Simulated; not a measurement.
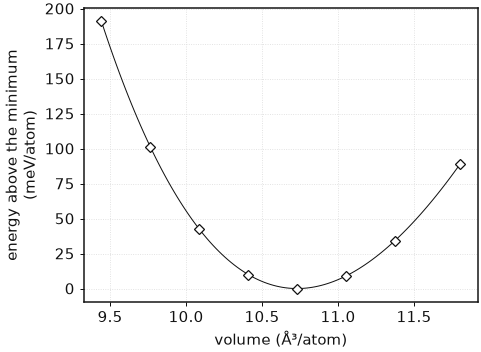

Plotted: energy above the minimum against volume.

Computed with an electronic-structure code: third-order Birch-Murnaghan fit to density functional energies at scaled volumes of the given relaxed cell, shape and atoms relaxed at each volume (as far as symmetry leaves them free); energies count from the fitted minimum; plane waves with PAW datasets, Γ-centred k mesh. Level: PBE, no spin polarisation.

For which of these solids was it computed?
A. YTe, Fm-3m (No. 225)
B. Nb, Im-3m (No. 229)
C. AlCr₂, I4/mmm (No. 139)
D. NbN, P6_3/mmc (No. 194)

D, NbN: energy above the minimum from 0.0 meV/atom to 190.8 meV/atom, V0 10.73 Å³/atom, B0 315 GPa. The others give: AlCr₂, energy above the minimum from 0.0 meV/atom to 130.0 meV/atom, V0 12.59 Å³/atom, B0 184 GPa; Nb, energy above the minimum from 0.0 meV/atom to 165.5 meV/atom, V0 18.15 Å³/atom, B0 168 GPa; YTe, energy above the minimum from 0.0 meV/atom to 102.6 meV/atom, V0 29.33 Å³/atom, B0 62.1 GPa.

For AlCr₂, limits of the calculation: no spin polarisation, a magnetic state may lie lower.

Timing: 32 of the runs behind this needed 0.88 s to 2.1 min of wall time each (median 12 s), on 1 to 2 threads of various Arm Neoverse and Intel Xeon processors. The hosts were shared with other jobs. The program was a development build.
